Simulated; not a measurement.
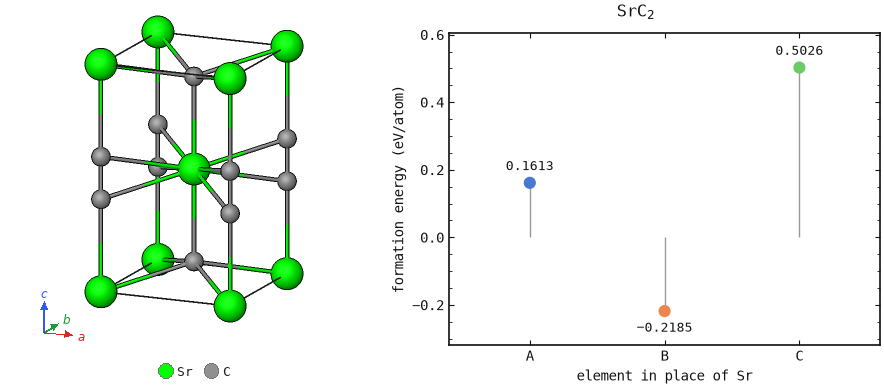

The plot gives the computed formation energies of the crystals made by putting other elements on the sites of Sr for SrC₂, space group I4/mmm (No. 139). The labels are replaced by letters. In alphabetical order the cases are: Ba; Mg; Y. The conventional cell is drawn beside the plot.

The given structure:
```yaml
crystal:
  lattice:
    - [-2.02500, 2.02500, 3.37210]
    - [2.02500, -2.02500, 3.37210]
    - [2.02500, 2.02500, -3.37210]
  atoms:
    - { symbol: Sr, position: [0.00000, 0.00000, 0.00000] }
    - { symbol: C, position: [0.40660, 0.40660, 0.00000] }
    - { symbol: C, position: [0.59340, 0.59340, 0.00000] }
```

Method: elements put in turn on all sites of one element of the given relaxed cell, each crystal relaxed again keeping its symmetry; energy over elements is per atom, over the elements' standard states; plane waves with PAW datasets, Γ-centred k mesh; energies extrapolated to zero smearing. Level: PBEsol, no spin polarisation.

wave cutoff 420 eV.

### Which letter stands for which element in place of Sr?

A: Ba (0.1613 eV/atom); B: Y (−0.2185 eV/atom); C: Mg (0.5026 eV/atom).

Run times: 4 timed runs behind this (PBEsol cell relaxation; inputs of 3 atoms) took 10 to 53 s of wall time each, on one thread of Arm Neoverse N1 or Arm Neoverse V1. Launch command of the longest: `dft run input.yaml --threads 1 --pin off --max-ram 2560MiB --backend cpu --events-out ev --progress --plain --runs-dir out`. The hosts were shared, and the program was a development build.
